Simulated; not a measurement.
**Run report: FeAgO2, single-point calculation (part 2 of 2)**

Continued. System: FeAgO2 (4 atoms in the cell). Method: DFT, LDA, PAW with the program's default frozen-core files, scalar-relativistic, spin-polarised; cutoff 420 eV, 11×11×11 k-mesh, Fermi–Dirac smearing of 0.05 eV, collinear spins. The structure derives from an entry of the Crystallography Open Database. It belongs to a series of runs on one base structure; here: free moments from the typed start, PAW files.

### File populations.tsv
```
# site	symbol	l	j	q_up	q_dn
# orbitals = lowdin
# n_electrons = 47.000000
# spilling = 0.004341
0	Fe	0_3S	-	0.995633	0.995966
0	Fe	0_4S	-	0.250518	0.232869
0	Fe	1_3P	-	2.998994	2.998479
0	Fe	2_3D	-	4.697579	1.564111
1	Ag	0_4S	-	0.996942	0.996917
1	Ag	0_5S	-	0.399332	0.363575
1	Ag	1_4P	-	2.998674	2.998195
1	Ag	2_4D	-	4.854280	4.844360
2	O	0_2S	-	0.935603	0.903786
2	O	1_2P	-	2.564867	2.400512
3	O	0_2S	-	0.935603	0.903786
3	O	1_2P	-	2.564867	2.400512
```

### File rho_z.tsv
```
# z_ang	rho[e/angstrom^3]	rho_spin[e/angstrom^3]
# format = dft-planar-average/11
# lattice	1.519550000	0.877312602	6.196666667
# lattice	-1.519550000	0.877312602	6.196666667
# lattice	0.000000000	-1.754625203	6.196666667
# sites	4
# site	26	0.000000000	-0.000000000	9.295000000
# site	47	0.000000000	0.000000000	0.000000000
# site	8	0.000000000	-0.000000000	2.067208000
# site	8	0.000000000	-0.000000000	16.522792000
0.000000	1.534297e0	1.462202e-2
0.268346	1.486943e0	1.481626e-2
0.536691	1.356932e0	1.553938e-2
0.805037	1.171532e0	1.683754e-2
1.073382	9.619133e-1	1.891527e-2
1.341728	7.631798e-1	2.340524e-2
1.610074	6.140612e-1	3.331106e-2
1.878419	5.476090e-1	5.161257e-2
2.146765	5.794872e-1	8.068833e-2
2.415110	6.999316e-1	1.213256e-1
2.683456	8.692814e-1	1.687194e-1
2.951801	1.020256e0	2.091712e-1
3.220147	1.081256e0	2.253679e-1
3.488493	1.020256e0	2.091712e-1
3.756838	8.692814e-1	1.687194e-1
4.025184	6.999316e-1	1.213256e-1
4.293529	5.794872e-1	8.068833e-2
4.561875	5.476090e-1	5.161257e-2
4.830221	6.140612e-1	3.331106e-2
5.098566	7.631798e-1	2.340524e-2
5.366912	9.619133e-1	1.891527e-2
5.635257	1.171532e0	1.683754e-2
5.903603	1.356932e0	1.553938e-2
6.171948	1.486943e0	1.481626e-2
```

### File v_z.tsv
```
# z_ang	v_es[eV]	v_tot_up[eV]	v_tot_dn[eV]
# format = dft-planar-average/11
# xc	lda
# density_cutoff_ev	1680
# datasets	Fe=:simpson_from_first_knot:soft:shift=-2091163	Ag=:simpson_from_first_knot:soft:shift=-2132924	O=:simpson_from_first_knot:soft:shift=-566719
# lattice	1.519550000	0.877312602	6.196666667
# lattice	-1.519550000	0.877312602	6.196666667
# lattice	0.000000000	-1.754625203	6.196666667
# sites	4
# site	26	0.000000000	-0.000000000	9.295000000
# site	47	0.000000000	0.000000000	0.000000000
# site	8	0.000000000	-0.000000000	2.067208000
# site	8	0.000000000	-0.000000000	16.522792000
0.000000	3.749232e0	-9.766782e0	-9.681177e0
0.268346	3.914581e0	-9.520649e0	-9.430797e0
0.536691	4.434089e0	-8.772122e0	-8.668258e0
0.805037	5.246980e0	-7.618189e0	-7.488400e0
1.073382	6.034129e0	-6.424845e0	-6.258029e0
1.341728	6.602505e0	-5.427027e0	-5.217871e0
1.610074	7.084596e0	-4.521999e0	-4.273317e0
1.878419	7.541882e0	-3.671071e0	-3.391455e0
2.146765	7.984043e0	-2.888616e0	-2.587633e0
2.415110	8.264943e0	-2.344493e0	-2.028915e0
2.683456	8.222552e0	-2.212084e0	-1.885586e0
2.951801	8.073710e0	-2.267140e0	-1.932907e0
3.220147	8.024906e0	-2.287268e0	-1.950115e0
3.488493	8.073710e0	-2.267140e0	-1.932907e0
3.756838	8.222552e0	-2.212084e0	-1.885586e0
4.025184	8.264943e0	-2.344493e0	-2.028915e0
4.293529	7.984043e0	-2.888616e0	-2.587633e0
4.561875	7.541882e0	-3.671071e0	-3.391455e0
4.830221	7.084596e0	-4.521999e0	-4.273317e0
5.098566	6.602505e0	-5.427027e0	-5.217871e0
5.366912	6.034129e0	-6.424845e0	-6.258029e0
5.635257	5.246980e0	-7.618189e0	-7.488400e0
5.903603	4.434089e0	-8.772122e0	-8.668258e0
6.171948	3.914581e0	-9.520649e0	-9.430797e0
```

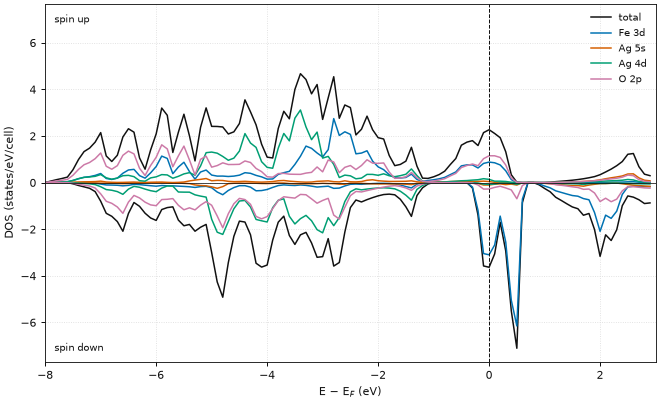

**Figure 1.** Density of states (projected on Löwdin-orthogonalised atomic shells), with energies from the Fermi level. There are states at the Fermi level: a metal at this level of theory.

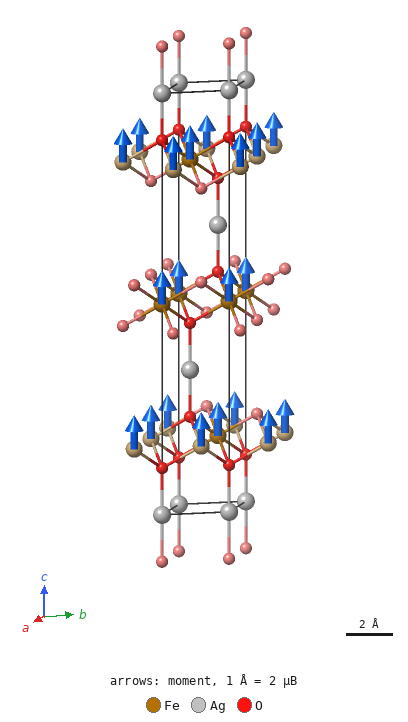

**Figure 2.** Magnetic moments of the sites as blue arrows (ball-and-stick view of the cell 3 times as large as that of the calculation, set on its symmetry axes, seen slightly off an axis; neighbours outside the cell are drawn fainter); small moments hardly show. The run is collinear, so the axis drawn is arbitrary. Site moments: Fe1 (3.00 μB); O3, O4 (0.13 μB). They are counted near the atoms and needn't add up to the moment of the cell. Atoms are counted from 1 in the order of the input.

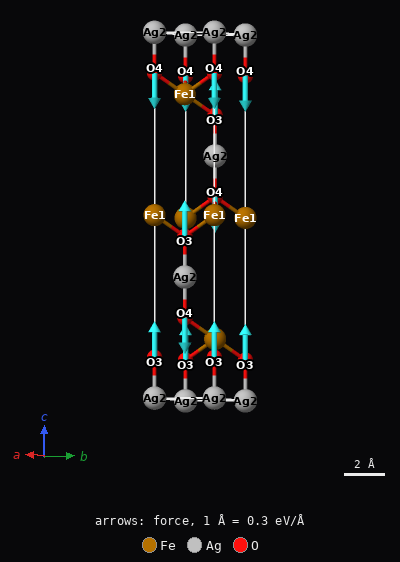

**Figure 3.** Forces on the atoms as teal arrows (ball-and-stick view of the cell 3 times as large as that of the calculation, set on its symmetry axes, seen at an oblique angle; atoms are numbered from 1 in the order of the input). The largest act on O3, O4 (0.55 eV/Å). The geometry is not a stationary point of this energy.

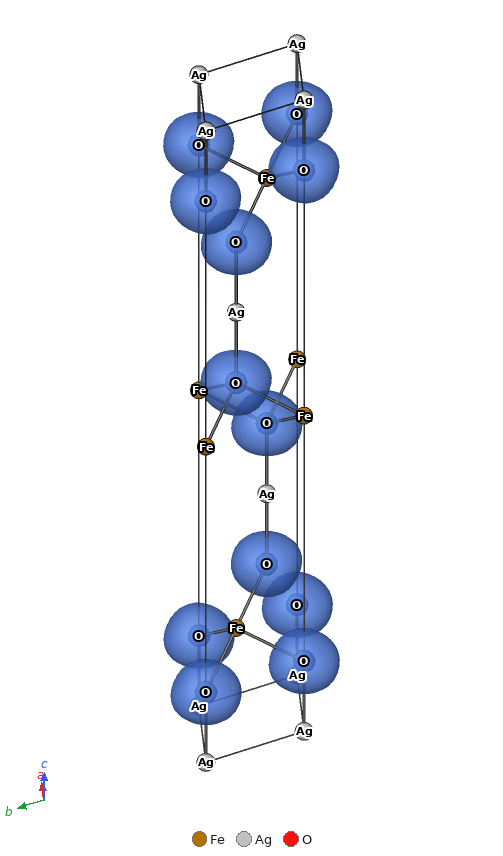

**Figure 4.** Isosurface of the ELF at 0.6 (blue), seen at an oblique angle. Core shells and regions of very low density are left out. Sticks mark near contacts. The outline is the cell set on symmetry axes. Along the contacts the grid gives the following. Fe–O (2.04 Å): the ELF is about 0.20 at the midpoint (a polar contact without a shared pair, in a metal). Ag–O (2.07 Å): the ELF peaks at about 0.85 in the valence shell of O, 0.6 Å from its nucleus, and drops to about 0.15 between the two atoms; no shared pair; the contact is polar. The plotted fields are those of the smooth pseudo-waves, so they aren't physical inside the PAW spheres.

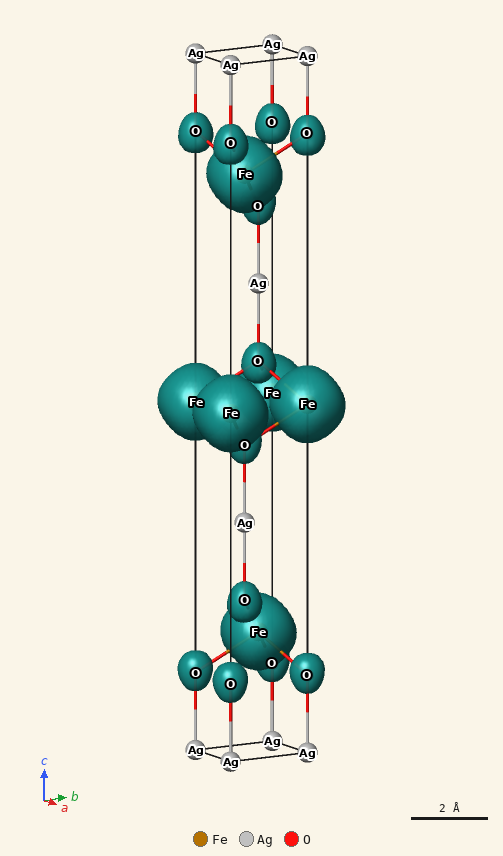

**Figure 5.** Isosurface of the spin density at +0.08 e/Å³ (teal), seen slightly off an axis. Sticks mark near contacts. The outline is the cell set on symmetry axes. The cell of the calculation (4 atoms) carries 3.6 μB net.

The run was set up as follows.

### Input
```yaml
crystal:
  lattice:
    - [1.51955, 0.8773126015, 6.1966666667]
    - [-1.51955, 0.8773126015, 6.1966666667]
    - [0.0, -1.7546252031, 6.1966666667]
  atoms:
    - { symbol: Fe, position: [0.5, 0.5, 0.5], spin: 3.0 }
    - { symbol: Ag, position: [0.0, 0.0, 0.0] }
    - { symbol: O, position: [0.1112, 0.1112, 0.1112] }
    - { symbol: O, position: [0.8888, 0.8888, 0.8888] }
magnetization:
  spin_polarized: true
kpoints:
  mp_grid: { grid: [11, 11, 11] }
scf:
  occupations: { method: fermi_dirac, width: 0.05 }
  lower_state_search: "off"
hamiltonian:
  xc: lda
  pseudopotentials: { kind: paw }
output:
  forces: true
  stress: true
  eigenvalues: true
  populations: true
  dos: { projected: true, de: 0.1, e_range: [-8, 5] }
  write_density: true
  write_potential: true
  elf: true
  volumetric_format: npy
```

Launch command:
```bash
dft run input.yaml --threads 2 --pin off --max-ram 6144MiB --backend cpu --events-out ev --progress --plain --runs-dir out
```

### Results in brief

```tsv
quantity	value
outcome	converged
space group (tolerance 0.01 Å)	R-3m (166)
electrons treated	47
free energy	−12986.3777 eV
Fermi energy	11.608 eV
net moment of the cell	3.61 μB
integrated absolute moment	3.61 μB
pressure	−13.85 GPa
electronic character	metal
largest force (length of the vector)	0.553 eV/Å
hardware	2 threads of Arm Neoverse N1, 24 GiB of memory available, shared host
wall time	49 s (CPU time 94 s)
peak memory	0.55 GiB
```

The cell is under a tension of 13.8 GPa at this level, so it is not at its volume of zero pressure.
